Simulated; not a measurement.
**MnV: density, localisation and related maps**

```yaml
crystal:
  lattice:
    - [3.00730, 0.00000, 0.00000]
    - [0.00000, 3.00730, 0.00000]
    - [0.00000, 0.00000, 3.00730]
  atoms:
    - { symbol: Mn, position: [0.00000, 0.00000, 0.00000] }
    - { symbol: V, position: [0.50000, 0.50000, 0.50000] }
```

Space group Pm-3m; changed on purpose from its base cell (volume × 1.03); computed pressure about −2 GPa in this cell; spin-polarised.

Theory: DFT r2SCAN, scalar-relativistic, plane waves, PAW.

Core electrons are frozen (PAW), and the valence fields are smoothed inside the atomic spheres.

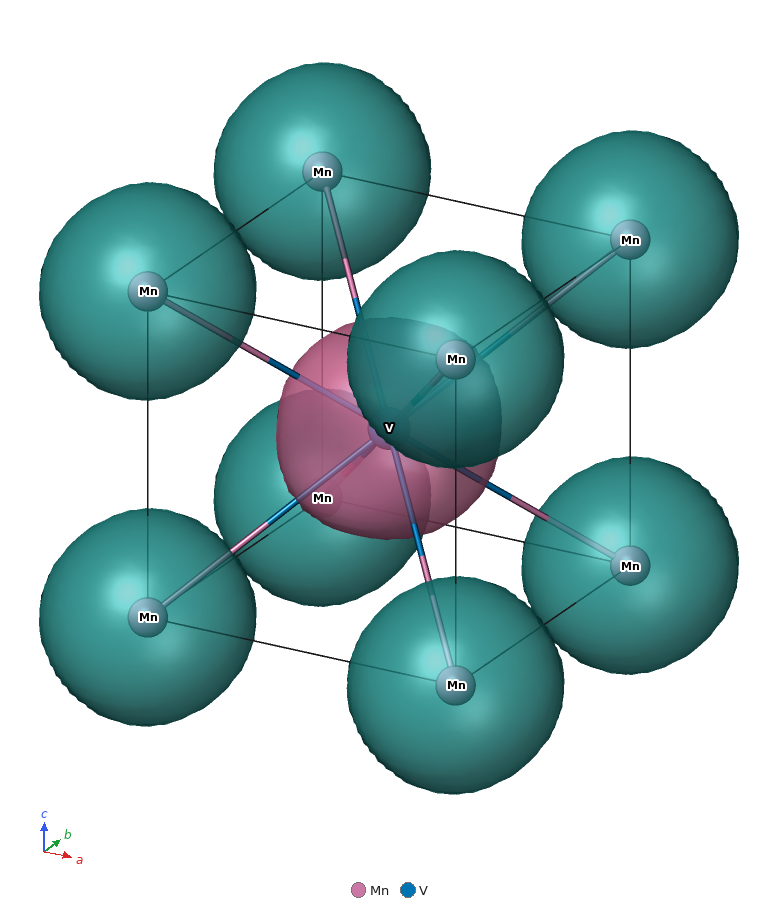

Figure 1. Isosurfaces of the magnetisation density (up minus down) at +0.15 (teal) and −0.15 e/Å³ (pink), seen at an oblique angle. Sticks mark near contacts.

Question: Which atoms carry the moments, and with what signs?

Answer: The spin density sits on Mn: +2.8 μB; V: −2.1 μB in one cell of 2 atoms: ferrimagnetic (opposed moments on unlike sites) in this solution. The cell of the calculation (2 atoms) carries 0.3 μB of net spin moment.

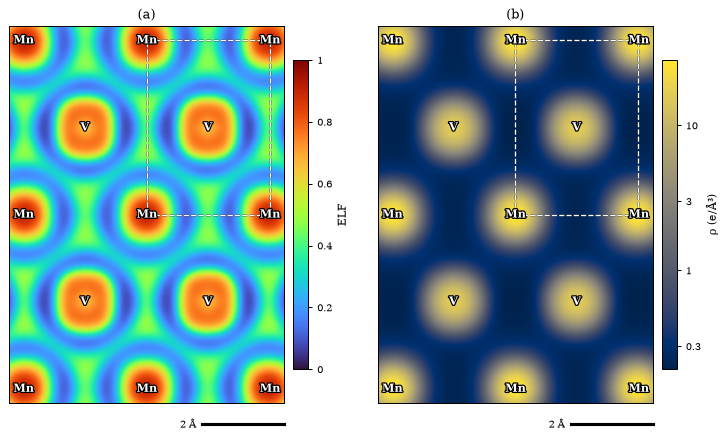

Figure 2. (a) electron localisation function; (b) valence charge density (pseudo) on the (101) plane of the conventional cell.

Question: Read the bonding off the picture.

Answer: The plane passes through Mn and V nuclei.
Mn–V (2.60 Å): ρ is about 0.29 e/Å³ halfway; the ELF is about 0.30 at the midpoint (no localised pair shows between them).
Between the atoms the lowest density in this plane is 0.21 e/Å³.
The features right at Mn and V lie inside the PAW spheres, where the map follows smoothed inner orbitals and isn't to be read closely.

Question: Does the calculation make it a metal, or give it a gap?

Answer: It has no gap at the Fermi level at this level of theory.

Run time: a run of the r2SCAN single point behind this (2 atoms in its input) took 32 s on one thread of Arm Neoverse V2. Command: `dft run input.yaml --threads 1 --pin off --max-ram 2560MiB --backend cpu --events-out ev --progress --plain --runs-dir out`. The host was shared, so the time is rough. The program was a development build.
